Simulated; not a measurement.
# VCo3: a trial structure relaxed

Where does VCo3 go from the start given, structure listed in a database for this formula (P6_3/mmc, No. 194)?

Program: an electronic-structure code. Level of theory: DFT PBE, scalar-relativistic, plane waves, PAW. These are calculated values, not measurements.

## (1) The system as given

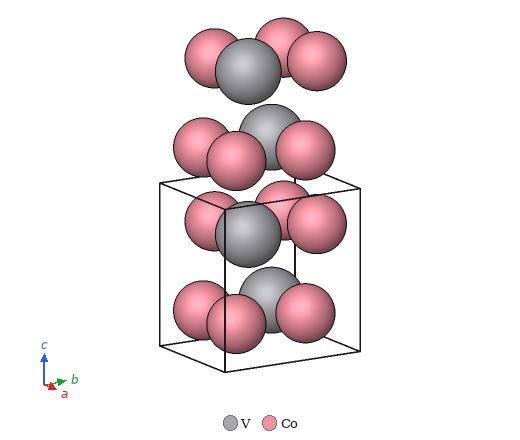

The starting structure, seen slightly off an axis (vanadium grey, cobalt pink). 1×1×2 cells are drawn.

Coordinates:

```
V Co
1.0
     4.94024    0.00000    0.00000
    -2.47012    4.27837    0.00000
     0.00000    0.00000    3.97819
V Co
2 6
Direct
  0.33333 0.66667 0.25000
  0.66667 0.33333 0.75000
  0.83702 0.16298 0.25000
  0.83702 0.67404 0.25000
  0.32596 0.16298 0.25000
  0.16298 0.83702 0.75000
  0.16298 0.32596 0.75000
  0.67404 0.83702 0.75000
```

## (2) Quick check of gap, pressure and forces

input.yaml

```yaml
crystal:
  lattice:
    - [4.9402370458, 0.0, 0.0]
    - [-2.4701185229, 4.2783707824, 0.0]
    - [0.0, 0.0, 3.97818733]
  atoms:
    - { symbol: V, position: [0.33333333, 0.66666667, 0.25], spin: 2.0 }
    - { symbol: V, position: [0.66666667, 0.33333333, 0.75], spin: 2.0 }
    - { symbol: Co, position: [0.83702046, 0.16297954, 0.25], spin: 3.0 }
    - { symbol: Co, position: [0.83702046, 0.67404092, 0.25], spin: 3.0 }
    - { symbol: Co, position: [0.32595908, 0.16297954, 0.25], spin: 3.0 }
    - { symbol: Co, position: [0.16297954, 0.83702046, 0.75], spin: 3.0 }
    - { symbol: Co, position: [0.16297954, 0.32595908, 0.75], spin: 3.0 }
    - { symbol: Co, position: [0.67404092, 0.83702046, 0.75], spin: 3.0 }
basis:
  ecutwfc: 420
kpoints:
  mp_grid: { grid: [6, 6, 4] }
hamiltonian:
  xc: pbe
scf:
  occupations: { method: gaussian, width: 0.1 }
  lower_state_search: "off"
output:
  forces: true
  stress: true
  eigenvalues: true
  populations: true
magnetization:
  spin_polarized: true
```

Started as:

```console
$ dft run input.yaml --threads 1 --pin off --max-ram 2560MiB --backend cpu --events-out ev --progress --plain --runs-dir out
```

What it wrote:

```text
Warning: RAYON_NUM_THREADS=1 ignored (pool sized by the plan → 1); use --threads N
Engine: dft, x86_64-unknown-linux-gnu
Pseudopotentials: kind: paw
Pseudopotential: V, paw, valence charge 13, recommended cutoff 420 eV (normal), V.paw
Pseudopotential: Co, paw, valence charge 17, recommended cutoff 420 eV (normal), Co.paw
Functional definition: PBE
  parameter kappa = 0.804
  parameter beta = 0.06672455060314922
  exchange = pbe_x(kappa = kappa, mu = beta*pi^2/3)
  correlation = pbe_c(beta = beta)
Crystal: 8 atoms, lattice volume = 84.084 Å³
Basis set: ecut = 420 eV, 1675 PW (Γ), exchange–correlation on 72×72×54 points (8 copies of the dense FFT grid, shifted against one another)
Bands: 90, of which v1, the nominal top of the filled ones, is band 64 counted from 1 (63 counted from 0)
Symmetry: 24 space group operations
Space group: P63/mmc (ITA 194), of the structure as read, at distance tolerance 4.4e-5 Å
Magnetic group: BNS 194.263 (UNI 1493), of the structure as read, at distance tolerance 4.4e-5 Å
k-points: 21 of 144
Non-local potential: V, projectors of the file, l = 0: 3, l = 1: 2, l = 2: 3, l = 3: 1
Non-local potential: Co, projectors of the file, l = 0: 3, l = 1: 2, l = 2: 3, l = 3: 1
PAW form: soft (Blöchl's): semilocal exchange-correlation on the pseudo side does not see the compensation charge
PAW one-centre angular grid: V, 590 points (default); XC on 64 Gauss nodes
PAW one-centre angular grid: Co, 590 points (default); XC on 64 Gauss nodes
Initial density: superposition of atomic densities (chi_scale 0.1, normalization cell)
Starting moments: Σ|m| = 22 μB on 8 of 8 sites
Initial wavefunctions: pseudopotential atomic-orbital guess
Functional: x = pbe(κ = 0.804, μ = 0.2195149727645171), c = pbe(β = 0.06672455060314922)
SCF iter   1: F=—  HF=-36577.776359 eV  |F-HF|=—  |Δ(HF+E_count)|=         —  Δρ=2.11e-1 (↑2.11e-1 ↓1.71e-1)  dr2=1.14e1  dr2_m=2.65e1  M=8.552 μB ∫|m|=8.795 μB  β_m=0.30  ethr=3.10e-3  ⟨swp⟩=5.0  Hψ=11814  notcnv=0  defer=90
preconditioner: auto → Kerker (q_TF=auto, 2.926 Å⁻¹)  [metal: Δε(μ)=0.006 eV  Ē_g=9.096 eV  σ=0.100 eV  W_gap=0.03  n_scr=26 (ndim 8)  ℏωp=32.4 eV  f_vac=0.000  D(μ)=11.25/eV (n_scr^D=150)]
spin=Collinear: Kerker preconditioning applied to the charge; magnetization (m = ρ↑ − ρ↓) channel mixes plain (no charge-response kernel on spin).
SCF iter   2: F=—  HF=-36579.047069 eV  |F-HF|=—  |Δ(HF+E_count)|=    1.27e0  Δρ=1.58e-1 (↑1.58e-1 ↓1.03e-1)  dr2=2.80e0  dr2_m=1.27e1  M=8.563 μB ∫|m|=9.003 μB  β_m=0.30  ethr=3.10e-3  ⟨swp⟩=2.0  Hψ=5748  notcnv=0  defer=470
SCF iter   3: F=—  HF=-36580.279433 eV  |F-HF|=—  |Δ(HF+E_count)|=    1.23e0  Δρ=1.28e-1 (↑1.26e-1 ↓1.28e-1)  dr2=2.91e0  dr2_m=1.20e1  M=6.350 μB ∫|m|=7.449 μB  β_m=0.30  ethr=2.19e-3  ⟨swp⟩=2.2  Hψ=5052  notcnv=0  defer=468
SCF iter   4: F=—  HF=-36581.077769 eV  |F-HF|=—  |Δ(HF+E_count)|=   7.98e-1  Δρ=9.25e-2 (↑9.25e-2 ↓9.06e-2)  dr2=2.32e-1  dr2_m=6.39e0  M=6.102 μB ∫|m|=7.586 μB  β_m=0.30  ethr=2.19e-3  ⟨swp⟩=2.0  Hψ=4862  notcnv=0  defer=468
SCF iter   5: F=—  HF=-36581.782468 eV  |F-HF|=—  |Δ(HF+E_count)|=   7.05e-1  Δρ=9.46e-2 (↑8.27e-2 ↓9.46e-2)  dr2=1.22e0  dr2_m=5.83e0  M=4.712 μB ∫|m|=7.094 μB  β_m=0.30  ethr=1.81e-4  ⟨swp⟩=2.3  Hψ=5646  notcnv=0  defer=470
SCF iter   6: F=—  HF=-36582.220174 eV  |F-HF|=—  |Δ(HF+E_count)|=   4.38e-1  Δρ=7.47e-2 (↑6.93e-2 ↓7.47e-2)  dr2=1.44e-1  dr2_m=3.96e0  M=4.108 μB ∫|m|=6.910 μB  β_m=0.30  ethr=1.81e-4  ⟨swp⟩=2.0  Hψ=4589  notcnv=0  defer=470
SCF iter   7: F=—  HF=-36582.529230 eV  |F-HF|=—  |Δ(HF+E_count)|=   3.09e-1  Δρ=5.48e-2 (↑5.46e-2 ↓5.48e-2)  dr2=1.48e-2  dr2_m=2.30e0  M=3.909 μB ∫|m|=6.831 μB  β_m=0.30  ethr=1.13e-4  ⟨swp⟩=1.7  Hψ=3881  notcnv=0  defer=470
SCF iter   8: F=—  HF=-36582.710225 eV  |F-HF|=—  |Δ(HF+E_count)|=   1.81e-1  Δρ=4.15e-2 (↑4.02e-2 ↓4.15e-2)  dr2=8.77e-3  dr2_m=1.28e0  M=3.809 μB ∫|m|=6.788 μB  β_m=0.30  ethr=1.16e-5  ⟨swp⟩=2.0  Hψ=4690  notcnv=0  defer=470
SCF iter   9: F=—  HF=-36582.811163 eV  |F-HF|=—  |Δ(HF+E_count)|=   1.01e-1  Δρ=3.23e-2 (↑3.23e-2 ↓2.77e-2)  dr2=1.58e-2  dr2_m=6.92e-1  M=3.777 μB ∫|m|=6.772 μB  β_m=0.30  ethr=6.85e-6  ⟨swp⟩=2.1  Hψ=5367  notcnv=0  defer=470
Mixer restart at iter 9: flushing history
spin-set hold released at iteration 9 (site moments contracting): the magnetisation degrees of freedom join the quasi-Newton model from the next iteration; the mixer history was flushed
[... 22 lines left out ...]
SCF iter  32: F=—  HF=-36583.067627 eV  |F-HF|=—  |Δ(HF+E_count)|=   4.68e-4  Δρ=8.20e-4 (↑8.20e-4 ↓1.95e-4)  dr2=4.86e-4  dr2_m=1.59e-4  M=0.043 μB ∫|m|=0.133 μB  β_m=1.00  ethr=6.02e-7  ⟨swp⟩=2.1  Hψ=5833  notcnv=0  defer=472
SCF iter  33: F=—  HF=-36583.067837 eV  |F-HF|=—  |Δ(HF+E_count)|=   2.10e-4  Δρ=5.80e-4 (↑5.24e-4 ↓5.80e-4)  dr2=3.77e-4  dr2_m=1.14e-5  M=0.009 μB ∫|m|=0.032 μB  β_m=0.95  ethr=3.79e-7  ⟨swp⟩=2.0  Hψ=4541  notcnv=0  defer=472
SCF iter  34: F=—  HF=-36583.067766 eV  |F-HF|=—  |Δ(HF+E_count)|=   7.02e-5  Δρ=2.71e-4 (↑2.71e-4 ↓2.67e-4)  dr2=9.34e-5  dr2_m=7.26e-7  M=-0.000 μB ∫|m|=0.003 μB  β_m=0.97  ethr=2.95e-7  ⟨swp⟩=1.1  Hψ=3382  notcnv=0  defer=472
SCF iter  35: F=—  HF=-36583.067739 eV  |F-HF|=—  |Δ(HF+E_count)|=   2.74e-5  Δρ=9.89e-5 (↑9.89e-5 ↓8.99e-5)  dr2=9.30e-6  dr2_m=2.89e-7  M=-0.003 μB ∫|m|=0.005 μB  β_m=0.91  ethr=7.29e-8  ⟨swp⟩=1.1  Hψ=3394  notcnv=0  defer=472
SCF iter  36: F=—  HF=-36583.067736 eV  |F-HF|=—  |Δ(HF+E_count)|=   2.77e-6  Δρ=1.69e-5 (↑8.38e-6 ↓1.69e-5)  dr2=4.20e-7  dr2_m=2.13e-8  M=-0.001 μB ∫|m|=0.002 μB  β_m=0.95  ethr=7.26e-9  ⟨swp⟩=1.8  Hψ=3973  notcnv=0  defer=472
iter 37 did not close the SCF: its close was put off for a magnetic moment that had not settled (scf_convergence_deferred on its scf_iter line)
SCF iter  37: F=-36583.067736 eV  HF=-36583.067736 eV  |F-HF|=4.35e-9  |Δ(HF+E_count)|=   4.95e-9  Δρ=3.14e-6 (↑3.14e-6 ↓1.98e-6)  dr2=4.63e-9  dr2_m=2.65e-9  M=-0.000 μB ∫|m|=0.001 μB  β_m=0.90  ethr=7.81e-11  ⟨swp⟩=8.6  Hψ=17580  notcnv=0
iter 38 did not close the SCF: its close was put off for a magnetic moment that had not settled (scf_convergence_deferred on its scf_iter line)
SCF iter  38: F=-36583.067736 eV  HF=-36583.067736 eV  |F-HF|=1.06e-9  |Δ(HF+E_count)|=  9.09e-10  Δρ=1.03e-6 (↑5.51e-7 ↓1.03e-6)  dr2=1.22e-9  dr2_m=2.50e-10  M=-0.000 μB ∫|m|=0.000 μB  β_m=0.95  ethr=3.62e-12  ⟨swp⟩=1.1  Hψ=9111  notcnv=0
SCF iter  39: F=-36583.067736 eV  HF=-36583.067736 eV  |F-HF|=5.65e-9  |Δ(HF+E_count)|=  5.97e-10  Δρ=1.47e-6 (↑1.47e-6 ↓1.35e-6)  dr2=5.90e-9  dr2_m=1.30e-11  M=-0.000 μB ∫|m|=0.000 μB  ethr=1.00e-12  ⟨swp⟩=1.0  Hψ=9446  notcnv=0
WARN: the starting moments were not kept: the SCF closed with an absolute magnetisation of 3.1e-5 μB, where they sum to 22 μB in size (8 sites). That is at most 0.1 of that sum. Measured as dr2_m measures the in/out step, that magnetisation stands 2.6e-10 eV from none, at or under the dr2_threshold of 1.0e-7 eV: it is no larger than a step whose dr2_m would equal this threshold. The system may hold no moment; this SCF shows only that its start led to no more than that. To try another start: raise the starting moments (crystal.atoms[].spin, magnetization.per_species, magnetization.initial_magnetization, or on a non-collinear deck that types none of these the spinor_matrix: blocks that start its atoms; where the total moment is fixed, keep their sum and leave initial_magnetization as it is; typed ones take the place of any that the run laid by itself, positive ones on a crystal's lanthanoids without a Hubbard term where scf.initial_density.shell_occupations: [] is typed) or, if the notice of its spin-set hold's release reads "site moments contracting" or "site moments show no strong build", lengthen the hold (scf.mixing.spin_hold: { on: { confirm: 4 } }). Each may lead to a state that holds a moment. A second SCF, from the converged charge density, with the starting moments and any scf.initial_density.shell_occupations laid on it anew, would have followed, and was not run: the deck does not ask for one (magnetization.retry_lost_moments is false, the default). To let it run, set magnetization.retry_lost_moments: true and run the deck again, where that key's refused combinations let it; where memory then withholds it, that run's warning says so.
SCF 1 converged in 39 iterations: F = -36583.067736 eV  dr2 = 5.90e-9
SCF converged after 39 iterations
Magnetization: -0.0000 μB (64.0000 up, 64.0000 down)
Absolute magnetization: 0.0000 μB (∫|ρ↑−ρ↓|, with the PAW one-centre terms)
Spin contamination: 0.0000 ħ² per cell (⟨S²⟩ above its minimum at these occupations)
Per-site moments (μB) at R_I (Å): [(2.7601496579781097e-6, 1.017237487244594), (2.7601496577762935e-6, 1.017237487244594), (-3.7441455910445456e-6, 0.9963824820064642), (-3.7441455907985423e-6, 0.9963824820064642), (-3.7441455909541016e-6, 0.9963824820064642), (-3.744145591039408e-6, 0.9963824820064642), (-3.74414559098698e-6, 0.9963824820064642), (-3.744145590985963e-6, 0.9963824820064642)]
Free energy (F): -36583.067736 eV
Harris-Foulkes:  -36583.067736 eV  (|F-HF|=5.65e-9)
Internal energy: -36583.038192 eV  (E = F + TS)
E sigma→0 (E₀):  -36583.052964 eV
Entropy (-TS):   -0.029544 eV (-3.693 meV/atom)
Fermi energy:    19.998075 eV
--- Per-component energies (eV) ---
  E_band       = -1539.755880
  E_kinetic    = 3423.396439
  E_local      = -18455.159772  (includes V_loc(G=0)·N_el)
  E_nonlocal   = 2616.036919
  E_hartree    = 7886.710400
  E_xc         = -1225.470759
  E_vxc        = -1576.199243  (∫ρ·V_xc dr)
  E_paw        = -11310.620262  (= ΣΔE_a)
  E_vpaw       = -3321.243389  (= ΣTr[D̂ρ^β])
  E_aug_tail   = 0.001141  (compensation charges beyond the density's cutoff)
  E_ewald      = -19517.932299
  E_smearing   = -0.029544  (= −TS)
  E_closure    = -0.000000  (closes the sum)
  Σ components = -36583.067736   (vs F -36583.067736, Δ=0.00e0)
--- Forces (eV/Å), atoms counted from 1 ---
  atom   1  V      0.00000000     0.00000000     0.00000000
  atom   2  V     -0.00000000    -0.00000000    -0.00000000
  atom   3  Co    -0.12690068     0.07326614     0.00000000
  atom   4  Co    -0.00000000    -0.14653228     0.00000000
  atom   5  Co     0.12690068     0.07326614    -0.00000000
  atom   6  Co     0.12690068    -0.07326614    -0.00000000
  atom   7  Co     0.00000000     0.14653228     0.00000000
  atom   8  Co    -0.12690068    -0.07326614     0.00000000
  max |Σ_I F_I| component: 8.33e-17 eV/Å
--- Stress (GPa, compression-positive) ---
        8.090043       0.000000       0.000000
        0.000000       8.090043       0.000000
        0.000000       0.000000       8.087968
  P = ⅓ Tr σ = 8.0894 GPa (80.894 kbar)
--- Band table (eV; the first three rows and the last of 42) ---
  k-point 0 ↑: bands = ["-74.9498", "-74.9051", "-74.9051", "-74.8990", "-74.8804", "-74.8804", "-44.1788", "-44.1724", "-38.3651", "-38.3386", "-38.2998", "-38.2840", "-38.2840", "-38.2613", "-38.2613", "-38.2346", "-38.2346", "-38.1944", "-38.0978", "-38.0953", "-38.0953", "-38.0814", "-38.0814", "-38.0793", "-38.0793", "-38.0510", "-18.0701", "-18.0701", "-18.0426", "-18.0426", "-18.0010", "-17.9742", "11.2790", "15.2262", "15.5901", "15.5901", "15.6742", "15.6742", "15.8066", "16.0631", "16.0631", "16.1113", "16.1434", "17.9791", "17.9908", "18.1687", "18.1687", "18.1900", "18.1900", "18.3889", "18.3889", "18.5518", "18.7934", "18.7934", "18.8092", "18.8342", "18.8342", "18.8656", "18.8656", "19.3036", "19.3036", "19.5293", "20.3717", "20.4433", "20.5388", "20.5433", "21.4677", "21.4677", "21.5078", "21.5078", "21.5620", "21.5620", "21.9851", "21.9851", "23.1748", "23.1748", "23.7127", "24.9985", "24.9985", "25.6555", "28.5483", "30.6282", "30.6282", "31.1694", "31.1694", "32.0288", "32.4918", "33.9290", "34.3891", "34.3891"]
  k-point 1 ↑: bands = ["-74.9424", "-74.9065", "-74.9013", "-74.9013", "-74.8839", "-74.8839", "-44.1782", "-44.1737", "-38.3632", "-38.3427", "-38.3196", "-38.3196", "-38.2873", "-38.2873", "-38.2629", "-38.1803", "-38.1740", "-38.1740", "-38.1120", "-38.0978", "-38.0978", "-38.0852", "-38.0825", "-38.0825", "-38.0748", "-38.0748", "-18.0651", "-18.0651", "-18.0457", "-18.0457", "-18.0009", "-17.9822", "11.9385", "14.9645", "15.1593", "15.1593", "15.6515", "15.7371", "15.7371", "15.9243", "16.9265", "16.9265", "16.9455", "16.9455", "16.9735", "17.0742", "18.2967", "18.3320", "18.3320", "18.3517", "18.6177", "18.6177", "18.7993", "18.7993", "18.7995", "18.7995", "18.8521", "19.5876", "19.5876", "19.8310", "20.0607", "20.1384", "20.1384", "20.3381", "20.4151", "20.5210", "21.3727", "21.3727", "21.4326", "21.4326", "21.6107", "21.6107", "21.6580", "21.6580", "22.5334", "22.5334", "22.9490", "24.4938", "24.4938", "24.8315", "29.6319", "29.6319", "30.0059", "30.0059", "30.2750", "30.6975", "31.5480", "35.4499", "36.1012", "36.1012"]
  k-point 2 ↑: bands = ["-74.9244", "-74.9244", "-74.8926", "-74.8926", "-74.8926", "-74.8926", "-44.1762", "-44.1762", "-38.3549", "-38.3549", "-38.3233", "-38.3233", "-38.3233", "-38.3233", "-38.1717", "-38.1717", "-38.1462", "-38.1462", "-38.1128", "-38.1128", "-38.1128", "-38.1128", "-38.0820", "-38.0820", "-38.0820", "-38.0820", "-18.0545", "-18.0545", "-18.0545", "-18.0545", "-17.9954", "-17.9954", "13.6175", "13.6175", "15.3130", "15.3130", "15.3130", "15.3130", "15.7087", "15.7087", "16.9661", "16.9661", "16.9661", "16.9661", "17.0198", "17.0198", "18.0787", "18.0787", "18.3874", "18.3874", "18.3874", "18.3874", "19.1085", "19.1085", "19.4963", "19.4963", "19.4963", "19.4963", "19.9373", "19.9373", "19.9373", "19.9373", "20.4667", "20.4667", "20.9553", "20.9553", "20.9553", "20.9553", "20.9943", "20.9943", "21.7561", "21.7561", "21.7561", "21.7561", "22.7391", "22.7391", "23.0275", "23.0275", "23.0275", "23.0275", "29.1872", "29.1872", "29.1872", "29.1872", "29.8705", "29.8705", "36.4078", "36.4078", "38.0561", "38.0561"]
  k-point 20 ↓: bands = ["-74.9129", "-74.9129", "-74.9042", "-74.9042", "-74.8926", "-74.8926", "-44.1783", "-44.1783", "-38.3013", "-38.3013", "-38.2975", "-38.2975", "-38.2868", "-38.2868", "-38.1845", "-38.1845", "-38.1753", "-38.1753", "-38.1429", "-38.1429", "-38.1255", "-38.1255", "-38.0964", "-38.0964", "-38.0955", "-38.0955", "-18.0667", "-18.0667", "-18.0620", "-18.0620", "-17.9905", "-17.9905", "15.1863", "15.1863", "15.4892", "15.4892", "15.7684", "15.7684", "16.8816", "16.8816", "16.9420", "16.9420", "17.3061", "17.3061", "17.3592", "17.3592", "17.4303", "17.4303", "17.8255", "17.8255", "17.8846", "17.8846", "18.0995", "18.0995", "18.2200", "18.2200", "19.0649", "19.0649", "19.2572", "19.2572", "19.3409", "19.3409", "19.5325", "19.5325", "20.2601", "20.2601", "20.9211", "20.9211", "21.0426", "21.0426", "21.4226", "21.4226", "21.7614", "21.7614", "22.2307", "22.2307", "22.4672", "22.4672", "27.2494", "27.2494", "28.9928", "28.9928", "31.1644", "31.1644", "35.2640", "35.2640", "35.6440", "35.6440", "36.0451", "36.0451"]
--- Löwdin populations: 8 sites ---
  site symbol       q [e]    m [muB]
     0      V     12.8366     0.0000
     1      V     12.8366     0.0000
     2     Co     16.8088    -0.0000
     3     Co     16.8088    -0.0000
     4     Co     16.8088    -0.0000
     5     Co     16.8088    -0.0000
     6     Co     16.8088    -0.0000
     7     Co     16.8088    -0.0000
  spilling = 0.011516 (of n_electrons = 128.000000)
```

Wall time 56 s (1 thread of Intel Xeon Platinum 8488C (Sapphire Rapids), shared host); peak memory 0.59 GiB.

Site by site:

```
atom  Löwdin electrons
  V1             12.84
  V2             12.84
 Co3             16.81
 Co4             16.81
 Co5             16.81
 Co6             16.81
 Co7             16.81
 Co8             16.81
```

The Löwdin counts miss 1.47 of the 128 electrons, which the atomic orbitals do not span, so they are no charges.

From the probe: pressure 8.1 GPa, largest force 0.15 eV/Å, gap on this mesh none (metal). With stress or forces this large, a rough relaxation on a coarse mesh goes ahead of the careful one.

[end of part 1 of 3]
